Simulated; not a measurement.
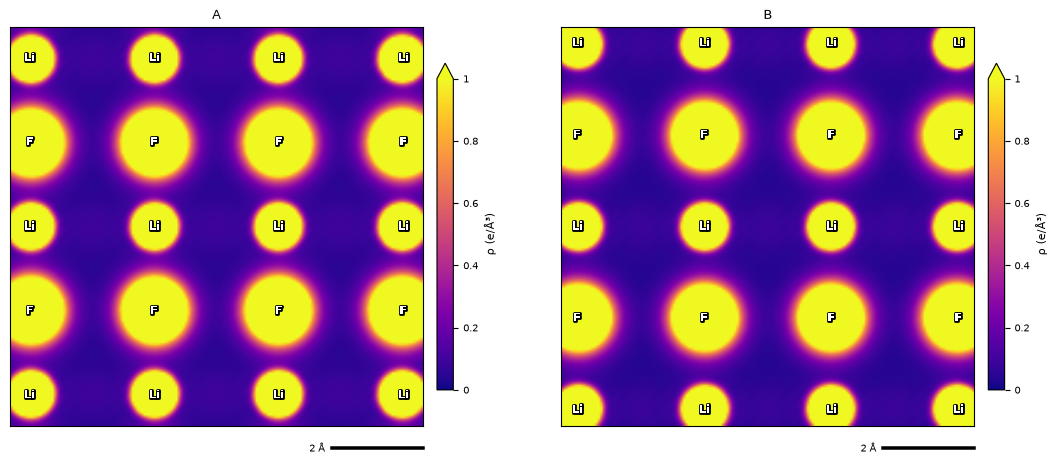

LiF. The valence electron density of two cells that differ in size and shape, on the (011̄) plane of each (indices in the axes of the calculation cell), at one length scale and on one colour scale; one has 6.9 and the other 7.8 Å³ an atom.

Space group I4/mmm.

Method: DFT PBE, scalar-relativistic, plane waves, PAW.

In a PAW calculation such maps are meaningful between the atoms, not at the nuclei.

**Which panel shows the smaller cell, and what does the compression change?**

Panel A is the smaller cell, by 12 % in volume. From the larger cell to the smaller, one Li–F contact goes from 2.01 to 1.85 Å, and the density at its midpoint from 0.26 to 0.4 e/Å³; the pressure goes from 6 to 21 GPa; the Kohn–Sham gap goes from 9.4 eV to 10.6 eV.

Timing: two timed runs behind this (PBE single point; inputs of 2 atoms) took 1.5 s of wall time each, on one thread of Arm Neoverse V1. The hosts were shared, so the times are rough. The program was a development build.
